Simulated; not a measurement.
## Run report: Sr$_{8}$HCCl$_{3}$F$_{16}$, geometry relaxation (part 1 of 5)

Sr$_{8}$HCCl$_{3}$F$_{16}$ (slab, 29 atoms in the cell), computed with DFT PBE+D3(BJ), scalar-relativistic, plane waves, PAW, no spin polarisation.

The structure derives from an entry of the Crystallography Open Database. The input holds or restrains some coordinates. Forces given for the steps count only the free coordinates. It belongs to a series of runs on one base structure; here: 1 CHCl3 a cell, tilted, over a top F site.

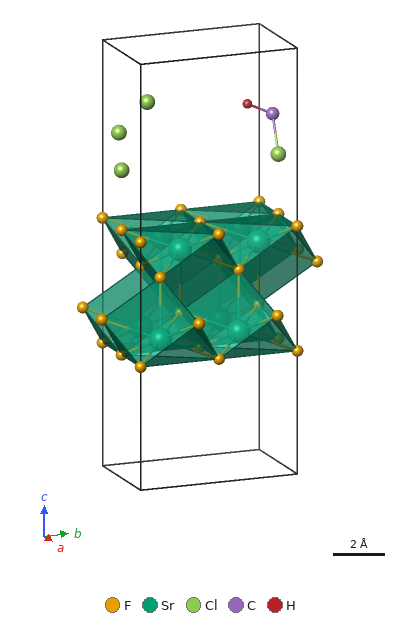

*The starting structure (polyhedral view of the cell of the calculation, with the vacuum cut short, seen slightly off an axis; polyhedra are completed across the faces of the cell). An atom can appear more than once, as a periodic image.*

### Input file
```yaml
crystal:
  lattice:
    - [8.22579208, 0.0, 0.0]
    - [-4.11289604, 7.1237449075, 0.0]
    - [0.0, 0.0, 25.7216483316]
  atoms:
    - { symbol: F, position: [0.5, 0.5, 0.3110220581] }
    - { symbol: F, position: [0.5, 0.0, 0.3110220581] }
    - { symbol: F, position: [0.0, 0.5, 0.3110220581] }
    - { symbol: F, position: [0.0, 0.0, 0.3110220581] }
    - { symbol: Sr, position: [0.3333333333, 0.1666666667, 0.3436615443] }
    - { symbol: Sr, position: [0.3333333333, 0.6666666667, 0.3436615443] }
    - { symbol: Sr, position: [0.8333333333, 0.1666666667, 0.3436615443] }
    - { symbol: Sr, position: [0.8333333333, 0.6666666667, 0.3436615443] }
    - { symbol: F, position: [0.6666666667, 0.3333333333, 0.3763010307] }
    - { symbol: F, position: [0.6666666667, 0.8333333333, 0.3763010307] }
    - { symbol: F, position: [0.1666666667, 0.3333333333, 0.3763010307] }
    - { symbol: F, position: [0.1666666667, 0.8333333333, 0.3763010307] }
    - { symbol: F, position: [0.8333333333, 0.6666666667, 0.4398260141] }
    - { symbol: F, position: [0.8333333333, 0.1666666667, 0.4398260141] }
    - { symbol: F, position: [0.3333333333, 0.6666666667, 0.4398260141] }
    - { symbol: F, position: [0.3333333333, 0.1666666667, 0.4398260141] }
    - { symbol: Sr, position: [0.6666666667, 0.3333333333, 0.4732008] }
    - { symbol: Sr, position: [0.6666666667, 0.8333333333, 0.4732008] }
    - { symbol: Sr, position: [0.1666666667, 0.3333333333, 0.4732008] }
    - { symbol: Sr, position: [0.1666666667, 0.8333333333, 0.4732008] }
    - { symbol: F, position: [0.0, 0.5, 0.5055047839] }
    - { symbol: F, position: [0.0, 0.0, 0.5055047839] }
    - { symbol: F, position: [0.5, 0.5, 0.5055047839] }
    - { symbol: F, position: [0.5, 0.0, 0.5055047839] }
    - { symbol: Cl, position: [0.5477845652, 0.1518530274, 0.7031748529] }
    - { symbol: C, position: [0.3827433093, -0.0085275966, 0.6576917647] }
    - { symbol: Cl, position: [0.2082496429, 0.05364248, 0.645083708] }
    - { symbol: Cl, position: [0.5, 0.0, 0.5988114013] }
    - { symbol: H, position: [0.3154931601, -0.1527118415, 0.6739193405] }
basis:
  ecutwfc: 420
kpoints:
  mp_grid: { grid: [2, 2, 1] }
hamiltonian:
  xc: pbe
  dispersion: d3bj
scf:
  occupations: { method: gaussian, width: 0.05 }
output:
  forces: true
  eigenvalues: true
  write_density: true
  write_potential: true
  elf: true
  volumetric_format: npy
relax:
  adjacent_minimum: "off"
  f_tol: 0.04
  max_steps: 100
  constraints: [{ sites: [0, 1, 2, 3, 4, 5, 6, 7, 8, 9, 10, 11] }]
efield:
  axis: 3
  dipole_correction: true
  ramp_width: 0.04
```

Run as:
```bash
dft run input.yaml --threads 4 --pin off --max-ram 12288MiB --backend cpu --events-out ev --progress --plain --runs-dir out
```

### Log
```
Engine: dft, aarch64-unknown-linux-gnu
Pseudopotentials: kind: paw
Pseudopotential: F, paw, valence charge 7, recommended cutoff 420 eV (normal), F.paw
Pseudopotential: Sr, paw, valence charge 10, recommended cutoff 420 eV (normal), Sr.paw
Pseudopotential: Cl, paw, valence charge 7, recommended cutoff 420 eV (normal), Cl.paw
Pseudopotential: C, paw, valence charge 4, recommended cutoff 420 eV (normal), C.paw
Pseudopotential: H, paw, valence charge 1, recommended cutoff 420 eV (normal), H.paw
Functional definition: PBE
  parameter kappa = 0.804
  parameter beta = 0.06672455060314922
  exchange = pbe_x(kappa = kappa, mu = beta*pi^2/3)
  correlation = pbe_c(beta = beta)
Crystal: 29 atoms, lattice volume = 1507.249 Å³
Basis set: ecut = 420 eV, 29407 PW (Γ), exchange–correlation on 120×120×360 points (8 copies of the dense FFT grid, shifted against one another)
Bands: 138, of which v1, the nominal top of the filled ones, is band 109 counted from 1 (108 counted from 0)
Symmetry: 1 space group operations
Space group: P1 (ITA 1), of the structure as read, at distance tolerance 1.1e-4 Å
k-points: 4
Non-local potential: F, projectors of the file, l = 0: 2, l = 1: 2, l = 2: 1
Non-local potential: Sr, projectors of the file, l = 0: 3, l = 1: 2, l = 2: 2
Non-local potential: Cl, projectors of the file, l = 0: 2, l = 1: 2, l = 2: 2
Non-local potential: C, projectors of the file, l = 0: 2, l = 1: 2, l = 2: 1
Non-local potential: H, projectors of the file, l = 0: 2, l = 1: 1
PAW form: soft (Blöchl's): semilocal exchange-correlation on the pseudo side does not see the compensation charge
PAW one-centre angular grid: F, 110 points (default); XC on 64 Gauss nodes
PAW one-centre angular grid: Sr, 110 points (default); XC on 64 Gauss nodes
PAW one-centre angular grid: Cl, 110 points (default); XC on 64 Gauss nodes
PAW one-centre angular grid: C, 110 points (default); XC on 64 Gauss nodes
PAW one-centre angular grid: H, 110 points (default); XC on 64 Gauss nodes
Initial density: superposition of atomic densities (neutral atoms: chi_scale 0, normalization atom), corrected by the library's trained network
Initial wavefunctions: pseudopotential atomic-orbital guess
Functional: x = pbe(κ = 0.804, μ = 0.2195149727645171), c = pbe(β = 0.06672455060314922)
SCF iter   1: F=—  HF=-44843.905193 eV  |F-HF|=—  |Δ(HF+E_count)|=         —  Δρ=1.31e-3  dr2=5.91e-2  ethr=1.77e-3  p=-0.287 e·Å  D=-3.45e-2 V/Å  ΔV_dip=0.89 eV  dr2_dipole=1.16e-2  V_vac-E_F(+/−)=4.63/3.74 eV  ⟨swp⟩=10.0  Hψ=3341  notcnv=0  defer=43
efield: sawtooth ramp at fractional position 0.9871 (placed from the atoms, in the widest stretch of the axis that holds none; the zero of the levels goes with the place), width 0.0400; the density the first Hamiltonian is built on has a dipole p = -0.287 e·Å; the dipole correction subtracts the counter field D = -3.45e-2 V/Å, which shifts the + side's vacuum level by +0.89 eV against the − side's; the planar-averaged density in the ramp window peaks in size at 8.9e-6 e/Å³
preconditioner: auto → Resta (q_TF=auto, 1.977 Å⁻¹)  ε∞=1.8  [insulator: Δε(μ)=5.001 eV  Ē_g=15.503 eV  σ=0.050 eV  W_gap=1.00  n_scr=214 (ndim 8)  ℏωp=13.6 eV  f_vac=0.654  D(μ)=0.00/eV (n_scr^D=0)  ε∞_Penn≈1.8  vacuum switching on, ρ_ref=1.7e-2 e/Å³]
SCF iter   2: F=—  HF=-44843.881227 eV  |F-HF|=—  |Δ(HF+E_count)|=   2.40e-2  Δρ=7.31e-4  dr2=9.07e-3  ethr=2.71e-5  p=-0.127 e·Å  D=-1.53e-2 V/Å  ΔV_dip=0.39 eV  dr2_dipole=1.89e-3  V_vac-E_F(+/−)=4.64/4.24 eV  ⟨swp⟩=3.0  Hψ=1012  notcnv=0  defer=88
SCF iter   3: F=—  HF=-44843.878722 eV  |F-HF|=—  |Δ(HF+E_count)|=   2.50e-3  Δρ=4.83e-4  dr2=2.87e-3  ethr=4.16e-6  p=-0.034 e·Å  D=-4.08e-3 V/Å  ΔV_dip=0.10 eV  dr2_dipole=5.34e-5  V_vac-E_F(+/−)=4.59/4.49 eV  ⟨swp⟩=2.0  Hψ=894  notcnv=0  defer=88
SCF iter   4: F=—  HF=-44843.878196 eV  |F-HF|=—  |Δ(HF+E_count)|=   5.26e-4  Δρ=1.35e-4  dr2=1.79e-4  ethr=1.31e-6  p=-0.012 e·Å  D=-1.41e-3 V/Å  ΔV_dip=0.04 eV  dr2_dipole=6.10e-7  V_vac-E_F(+/−)=4.59/4.56 eV  ⟨swp⟩=2.0  Hψ=1055  notcnv=0  defer=89
iter 5 did not close the SCF: its close was put off for the readings that it lacked (scf_convergence_deferred on its scf_iter line)
SCF iter   5: F=-44843.878249 eV  HF=-44843.878252 eV  |F-HF|=2.62e-6  |Δ(HF+E_count)|=   5.61e-5  Δρ=4.00e-5  dr2=1.60e-5  ethr=8.21e-8  p=-0.007 e·Å  D=-8.72e-4 V/Å  ΔV_dip=0.02 eV  dr2_dipole=2.67e-8  V_vac-E_F(+/−)=4.59/4.57 eV  ⟨swp⟩=2.0  Hψ=859  notcnv=0  defer=89
SCF iter   6: F=-44843.878254 eV  HF=-44843.878255 eV  |F-HF|=9.89e-7  |Δ(HF+E_count)|=   2.58e-6  Δρ=1.51e-5  dr2=2.38e-6  ethr=7.34e-9  p=-0.007 e·Å  D=-7.82e-4 V/Å  ΔV_dip=0.02 eV  dr2_dipole=3.70e-8  V_vac-E_F(+/−)=4.59/4.57 eV  ⟨swp⟩=31.8  Hψ=7373  notcnv=0
SCF 1 converged in 6 iterations: F = -44843.878254 eV  dr2 = 2.38e-6
  greatest PAW one-centre occupation: 0.987 electrons in one spin orbital (limit 2), on the Sr atom at site 7 (counted from 0), in its partial waves of l = 0
relax step   1: F+E_penalty+E_count = -44843.87825365 eV  Δ(F+E_penalty+E_count) = +0.000e0 eV  max|allowed force component| = 9.815e-1 eV/Å  Δτ_max = 0.0000 Å  (6 SCF iters, dr2 threshold 4.00e-5 eV, accepted)
Initial density: handed on by an earlier stage of this run
Initial wavefunctions: those handed on with the density
iter 1 solved again at ethr=9.69e-5 eV; its pass at ethr=3.10e-3 eV (dr2=2.11e-1 eV) is discarded
SCF iter   1: F=—  HF=-44844.089761 eV  |F-HF|=—  |Δ(HF+E_count)|=         —  Δρ=4.41e-3  dr2=2.11e-1  ethr=9.69e-5  p=-0.007 e·Å  D=-7.82e-4 V/Å  ΔV_dip=0.02 eV  dr2_dipole=3.09e-3  V_vac-E_F(+/−)=4.74/4.72 eV  ⟨swp⟩=1.0  Hψ=1871  notcnv=0  defer=89
efield: sawtooth ramp at fractional position 0.9871 (handed on by an earlier solve), width 0.0400; the density the first Hamiltonian is built on has a dipole p = -0.007 e·Å; the dipole correction subtracts the counter field D = -7.82e-4 V/Å, which shifts the + side's vacuum level by +0.02 eV against the − side's; the planar-averaged density in the ramp window peaks in size at 3.5e-7 e/Å³
preconditioner: auto → Resta (q_TF=auto, 1.977 Å⁻¹)  ε∞=1.8  [insulator: Δε(μ)=5.155 eV  Ē_g=15.392 eV  σ=0.050 eV  W_gap=1.00  n_scr=214 (ndim 8)  ℏωp=13.6 eV  f_vac=0.653  D(μ)=0.00/eV (n_scr^D=0)  ε∞_Penn≈1.8  vacuum switching on, ρ_ref=1.7e-2 e/Å³]
SCF iter   2: F=—  HF=-44844.028286 eV  |F-HF|=—  |Δ(HF+E_count)|=   6.15e-2  Δρ=2.08e-3  dr2=3.64e-2  ethr=9.69e-5  p=0.072 e·Å  D=8.60e-3 V/Å  ΔV_dip=-0.22 eV  dr2_dipole=4.90e-4  V_vac-E_F(+/−)=4.73/4.95 eV  ⟨swp⟩=2.2  Hψ=860  notcnv=0  defer=89
SCF iter   3: F=—  HF=-44844.021065 eV  |F-HF|=—  |Δ(HF+E_count)|=   7.22e-3  Δρ=1.01e-3  dr2=9.18e-3  ethr=1.67e-5  p=0.126 e·Å  D=1.51e-2 V/Å  ΔV_dip=-0.39 eV  dr2_dipole=1.87e-6  V_vac-E_F(+/−)=4.71/5.10 eV  ⟨swp⟩=2.2  Hψ=1039  notcnv=0  defer=90
SCF iter   4: F=—  HF=-44844.018874 eV  |F-HF|=—  |Δ(HF+E_count)|=   2.19e-3  Δρ=2.19e-4  dr2=3.64e-4  ethr=4.21e-6  p=0.131 e·Å  D=1.57e-2 V/Å  ΔV_dip=-0.40 eV  dr2_dipole=3.82e-7  V_vac-E_F(+/−)=4.68/5.09 eV  ⟨swp⟩=2.0  Hψ=837  notcnv=0  defer=90
SCF iter   5: F=-44844.018893 eV  HF=-44844.018903 eV  |F-HF|=9.79e-6  |Δ(HF+E_count)|=   2.84e-5  Δρ=5.24e-5  dr2=3.35e-5  ethr=2.76e-8  p=0.130 e·Å  D=1.56e-2 V/Å  ΔV_dip=-0.40 eV  dr2_dipole=3.48e-7  V_vac-E_F(+/−)=4.69/5.09 eV  ⟨swp⟩=26.2  Hψ=6762  notcnv=0
SCF 2 converged in 5 iterations: F = -44844.018893 eV  dr2 = 3.35e-5
[... from here on the iterations of each SCF are left out, up to the last one ...]
relax step   2: F+E_penalty+E_count = -44844.01889286 eV  Δ(F+E_penalty+E_count) = -1.406e-1 eV  max|allowed force component| = 2.544e-1 eV/Å  Δτ_max = 0.1924 Å  (5 SCF iters, dr2 threshold 6.02e-5 eV, accepted)
[... from here on the SCF iterations and repeated set-up lines of each step are left out, up to the last step ...]
SCF 3 converged in 8 iterations: F = -44844.074988 eV  dr2 = 3.83e-8
relax step   3: F+E_penalty+E_count = -44844.07498841 eV  Δ(F+E_penalty+E_count) = -5.610e-2 eV  max|allowed force component| = 1.567e-1 eV/Å  Δτ_max = 0.1921 Å  (8 SCF iters, dr2 threshold 4.04e-6 eV, accepted)
SCF 4 converged in 8 iterations: F = -44844.103889 eV  dr2 = 3.49e-8
relax step   4: F+E_penalty+E_count = -44844.10388906 eV  Δ(F+E_penalty+E_count) = -2.890e-2 eV  max|allowed force component| = 8.196e-2 eV/Å  Δτ_max = 0.2000 Å  (8 SCF iters, dr2 threshold 1.65e-6 eV, accepted)
SCF 5 converged in 8 iterations: F = -44844.121523 eV  dr2 = 3.17e-8
relax step   5: F+E_penalty+E_count = -44844.12152273 eV  Δ(F+E_penalty+E_count) = -1.763e-2 eV  max|allowed force component| = 9.232e-2 eV/Å  Δτ_max = 0.1945 Å  (8 SCF iters, dr2 threshold 1.84e-6 eV, accepted)
SCF 6 converged in 6 iterations: F = -44844.128670 eV  dr2 = 1.80e-6
relax step   6: F+E_penalty+E_count = -44844.12867026 eV  Δ(F+E_penalty+E_count) = -7.148e-3 eV  max|allowed force component| = 8.119e-2 eV/Å  Δτ_max = 0.1979 Å  (6 SCF iters, dr2 threshold 2.33e-6 eV, accepted)
SCF 7 converged in 6 iterations: F = -44844.132519 eV  dr2 = 4.88e-7
relax step   7: F+E_penalty+E_count = -44844.13251938 eV  Δ(F+E_penalty+E_count) = -3.849e-3 eV  max|allowed force component| = 6.107e-2 eV/Å  Δτ_max = 0.1184 Å  (6 SCF iters, dr2 threshold 5.10e-6 eV, accepted)
SCF 8 converged in 8 iterations: F = -44844.138642 eV  dr2 = 4.51e-8
relax step   8: F+E_penalty+E_count = -44844.13864229 eV  Δ(F+E_penalty+E_count) = -6.123e-3 eV  max|allowed force component| = 3.710e-2 eV/Å  Δτ_max = 0.1958 Å  (8 SCF iters, dr2 threshold 2.11e-6 eV, accepted)
SCF 9 converged in 3 iterations: F = -44844.138642 eV  dr2 = 1.49e-8
relax step   9: F+E_penalty+E_count = -44844.13864231 eV  Δ(F+E_penalty+E_count) = -1.810e-8 eV  max|allowed force component| = 3.709e-2 eV/Å  Δτ_max = 0.0000 Å  (3 SCF iters, accepted)
SCF 10 converged in 8 iterations: F = -44844.145261 eV  dr2 = 4.06e-8
relax step  10: F+E_penalty+E_count = -44844.14526144 eV  Δ(F+E_penalty+E_count) = -6.619e-3 eV  max|allowed force component| = 5.580e-2 eV/Å  Δτ_max = 0.1934 Å  (8 SCF iters, accepted)
SCF 11 converged in 8 iterations: F = -44844.150822 eV  dr2 = 3.39e-8
relax step  11: F+E_penalty+E_count = -44844.15082191 eV  Δ(F+E_penalty+E_count) = -5.560e-3 eV  max|allowed force component| = 9.638e-2 eV/Å  Δτ_max = 0.1950 Å  (8 SCF iters, dr2 threshold 3.11e-6 eV, accepted)
SCF 12 converged in 6 iterations: F = -44844.160518 eV  dr2 = 1.89e-6
relax step  12: F+E_penalty+E_count = -44844.16051756 eV  Δ(F+E_penalty+E_count) = -9.696e-3 eV  max|allowed force component| = 3.250e-2 eV/Å  Δτ_max = 0.1933 Å  (6 SCF iters, dr2 threshold 9.29e-6 eV, accepted)
SCF 13 converged in 4 iterations: F = -44844.160518 eV  dr2 = 8.22e-9
relax step  13: F+E_penalty+E_count = -44844.16051807 eV  Δ(F+E_penalty+E_count) = -5.141e-7 eV  max|allowed force component| = 3.242e-2 eV/Å  Δτ_max = 0.0000 Å  (4 SCF iters, accepted)
SCF 14 converged in 8 iterations: F = -44844.167693 eV  dr2 = 5.24e-8
relax step  14: F+E_penalty+E_count = -44844.16769260 eV  Δ(F+E_penalty+E_count) = -7.175e-3 eV  max|allowed force component| = 5.290e-2 eV/Å  Δτ_max = 0.1922 Å  (8 SCF iters, accepted)
SCF 15 converged in 8 iterations: F = -44844.173347 eV  dr2 = 4.85e-8
relax step  15: F+E_penalty+E_count = -44844.17334680 eV  Δ(F+E_penalty+E_count) = -5.654e-3 eV  max|allowed force component| = 6.898e-2 eV/Å  Δτ_max = 0.1953 Å  (8 SCF iters, dr2 threshold 2.78e-6 eV, accepted)
SCF 16 converged in 6 iterations: F = -44844.176884 eV  dr2 = 1.80e-6
relax step  16: F+E_penalty+E_count = -44844.17688427 eV  Δ(F+E_penalty+E_count) = -3.537e-3 eV  max|allowed force component| = 9.413e-2 eV/Å  Δτ_max = 0.1951 Å  (6 SCF iters, dr2 threshold 4.76e-6 eV, accepted)
SCF 17 converged in 6 iterations: F = -44844.180141 eV  dr2 = 1.71e-6
relax step  17: F+E_penalty+E_count = -44844.18014067 eV  Δ(F+E_penalty+E_count) = -3.256e-3 eV  max|allowed force component| = 1.045e-1 eV/Å  Δτ_max = 0.1946 Å  (6 SCF iters, dr2 threshold 8.86e-6 eV, accepted)
SCF 18 converged in 6 iterations: F = -44844.182706 eV  dr2 = 1.10e-6
relax step  18: F+E_penalty+E_count = -44844.18270595 eV  Δ(F+E_penalty+E_count) = -2.565e-3 eV  max|allowed force component| = 1.744e-1 eV/Å  Δτ_max = 0.1755 Å  (6 SCF iters, dr2 threshold 1.09e-5 eV, accepted)
SCF 19 converged in 5 iterations: F = -44844.185744 eV  dr2 = 1.37e-5
relax step  19: F+E_penalty+E_count = -44844.18574410 eV  Δ(F+E_penalty+E_count) = -3.038e-3 eV  max|allowed force component| = 2.622e-1 eV/Å  Δτ_max = 0.1954 Å  (5 SCF iters, dr2 threshold 3.04e-5 eV, accepted)
SCF 20 converged in 5 iterations: F = -44844.191285 eV  dr2 = 5.99e-6
relax step  20: F+E_penalty+E_count = -44844.19128499 eV  Δ(F+E_penalty+E_count) = -5.541e-3 eV  max|allowed force component| = 2.461e-1 eV/Å  Δτ_max = 0.1540 Å  (5 SCF iters, dr2 threshold 6.87e-5 eV, accepted)
SCF 21 converged in 5 iterations: F = -44844.199178 eV  dr2 = 1.66e-5
relax step  21: F+E_penalty+E_count = -44844.19917776 eV  Δ(F+E_penalty+E_count) = -7.893e-3 eV  max|allowed force component| = 2.518e-1 eV/Å  Δτ_max = 0.1950 Å  (5 SCF iters, dr2 threshold 5.34e-5 eV, accepted)
SCF 22 converged in 5 iterations: F = -44844.209877 eV  dr2 = 1.62e-5
relax step  22: F+E_penalty+E_count = -44844.20987687 eV  Δ(F+E_penalty+E_count) = -1.070e-2 eV  max|allowed force component| = 2.695e-1 eV/Å  Δτ_max = 0.1951 Å  (5 SCF iters, dr2 threshold 5.59e-5 eV, accepted)
SCF 23 converged in 5 iterations: F = -44844.222050 eV  dr2 = 2.29e-5
relax step  23: F+E_penalty+E_count = -44844.22204951 eV  Δ(F+E_penalty+E_count) = -1.217e-2 eV  max|allowed force component| = 2.706e-1 eV/Å  Δτ_max = 0.1951 Å  (5 SCF iters, dr2 threshold 7.26e-5 eV, accepted)
SCF 24 converged in 5 iterations: F = -44844.235465 eV  dr2 = 2.21e-5
relax step  24: F+E_penalty+E_count = -44844.23546550 eV  Δ(F+E_penalty+E_count) = -1.342e-2 eV  max|allowed force component| = 2.558e-1 eV/Å  Δτ_max = 0.1951 Å  (5 SCF iters, dr2 threshold 7.33e-5 eV, accepted)
SCF 25 converged in 5 iterations: F = -44844.250970 eV  dr2 = 2.57e-5
relax step  25: F+E_penalty+E_count = -44844.25096965 eV  Δ(F+E_penalty+E_count) = -1.550e-2 eV  max|allowed force component| = 2.957e-1 eV/Å  Δτ_max = 0.1950 Å  (5 SCF iters, dr2 threshold 5.85e-5 eV, accepted)
SCF 26 converged in 5 iterations: F = -44844.267125 eV  dr2 = 1.38e-5
relax step  26: F+E_penalty+E_count = -44844.26712491 eV  Δ(F+E_penalty+E_count) = -1.616e-2 eV  max|allowed force component| = 1.958e-1 eV/Å  Δτ_max = 0.1950 Å  (5 SCF iters, dr2 threshold 7.81e-5 eV, accepted)
SCF 27 converged in 6 iterations: F = -44844.282409 eV  dr2 = 1.47e-6
relax step  27: F+E_penalty+E_count = -44844.28240945 eV  Δ(F+E_penalty+E_count) = -1.528e-2 eV  max|allowed force component| = 1.641e-1 eV/Å  Δτ_max = 0.1950 Å  (6 SCF iters, dr2 threshold 1.68e-5 eV, accepted)
SCF 28 converged in 6 iterations: F = -44844.296887 eV  dr2 = 2.00e-6
relax step  28: F+E_penalty+E_count = -44844.29688667 eV  Δ(F+E_penalty+E_count) = -1.448e-2 eV  max|allowed force component| = 1.519e-1 eV/Å  Δτ_max = 0.1965 Å  (6 SCF iters, dr2 threshold 1.18e-5 eV, accepted)
SCF 29 converged in 6 iterations: F = -44844.309083 eV  dr2 = 2.10e-6
relax step  29: F+E_penalty+E_count = -44844.30908298 eV  Δ(F+E_penalty+E_count) = -1.220e-2 eV  max|allowed force component| = 1.390e-1 eV/Å  Δτ_max = 0.1924 Å  (6 SCF iters, dr2 threshold 1.62e-5 eV, accepted)
SCF 30 converged in 6 iterations: F = -44844.321888 eV  dr2 = 4.29e-6
relax step  30: F+E_penalty+E_count = -44844.32188847 eV  Δ(F+E_penalty+E_count) = -1.281e-2 eV  max|allowed force component| = 2.039e-1 eV/Å  Δτ_max = 0.1979 Å  (6 SCF iters, dr2 threshold 1.62e-5 eV, accepted)
SCF 31 converged in 5 iterations: F = -44844.330482 eV  dr2 = 1.72e-5
relax step  31: F+E_penalty+E_count = -44844.33048228 eV  Δ(F+E_penalty+E_count) = -8.594e-3 eV  max|allowed force component| = 2.734e-1 eV/Å  Δτ_max = 0.1975 Å  (5 SCF iters, dr2 threshold 3.48e-5 eV, accepted)
SCF 32 converged in 5 iterations: F = -44844.341187 eV  dr2 = 1.36e-5
relax step  32: F+E_penalty+E_count = -44844.34118689 eV  Δ(F+E_penalty+E_count) = -1.070e-2 eV  max|allowed force component| = 3.165e-1 eV/Å  Δτ_max = 0.1925 Å  (5 SCF iters, dr2 threshold 7.47e-5 eV, accepted)
SCF 33 converged in 5 iterations: F = -44844.348268 eV  dr2 = 1.49e-5
relax step  33: F+E_penalty+E_count = -44844.34826805 eV  Δ(F+E_penalty+E_count) = -7.081e-3 eV  max|allowed force component| = 3.329e-1 eV/Å  Δτ_max = 0.1968 Å  (5 SCF iters, dr2 threshold 1.00e-4 eV, accepted)
SCF 34 converged in 5 iterations: F = -44844.354330 eV  dr2 = 1.52e-5
relax step  34: F+E_penalty+E_count = -44844.35432954 eV  Δ(F+E_penalty+E_count) = -6.061e-3 eV  max|allowed force component| = 2.995e-1 eV/Å  Δτ_max = 0.1950 Å  (5 SCF iters, dr2 threshold 1.00e-4 eV, accepted)
SCF 35 converged in 5 iterations: F = -44844.357752 eV  dr2 = 4.77e-6
relax step  35: F+E_penalty+E_count = -44844.35775238 eV  Δ(F+E_penalty+E_count) = -3.423e-3 eV  max|allowed force component| = 2.673e-1 eV/Å  Δτ_max = 0.1249 Å  (5 SCF iters, dr2 threshold 7.26e-5 eV, accepted)
SCF 36 converged in 5 iterations: F = -44844.360624 eV  dr2 = 3.18e-6
```

Time and hardware: the PBE+D3(BJ) relaxation behind this (29 atoms in its input) needed 13 min of wall time on 4 threads of Arm Neoverse V1, with a peak memory of 3.8 GiB. The host was shared, so the time is rough. The program was a development build.
